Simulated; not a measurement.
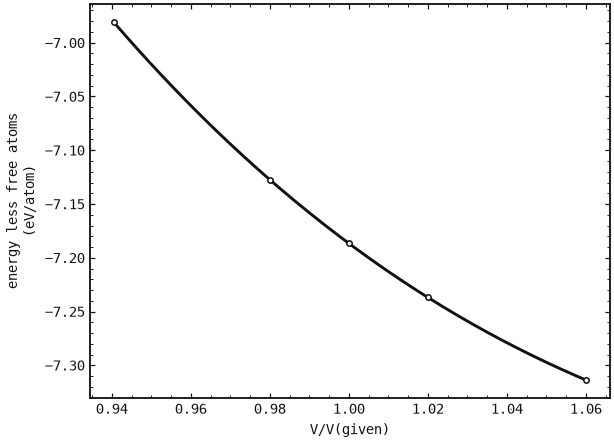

The plot gives the computed energy less free atoms against V/V(given) for ZrB, space group Fm-3m (No. 225).

Starting cell:
```
CELL_PARAMETERS angstrom
0.00000 2.32500 2.32500
2.32500 0.00000 2.32500
2.32500 2.32500 0.00000
ATOMIC_POSITIONS crystal
Zr 0.00000 0.00000 0.00000
B 0.50000 0.50000 0.50000
```

Calculation: periodic Kohn-Sham DFT of a crystal at fixed atoms, scaled to the stated factor times the given cell; pressure positive in compression, energy less spherical unpolarised free atoms. Level: PBE.

- method: all-electron LAPW
- relativity: scalar
- k mesh: 14×14×14
- occupations: Fermi–Dirac
- smearing width: 0.05 eV
- basis error target: 0.5 (meV/atom)
- nucleus: Gaussian

V(given) is 12.57 Å³/atom.

From this curve and the settings, what does the calculation give for the pressure at the same points?

The pressure falls from 54.1 GPa at V/V(given) 0.941 to 19.8 GPa at 1.060.

```tsv
V/V(given)	pressure (GPa)
0.941	54.1
0.980	40.8
1.000	34.8
1.020	29.4
1.060	19.8
```

Note: the volumes run don't bracket the minimum of the energy, so any equilibrium value is extrapolated.

Timing: 5 timed runs behind this (inputs of 2 atoms) took 13 to 19 s of wall time each (median 14 s), on one thread (processor not recorded). The program was a development build.
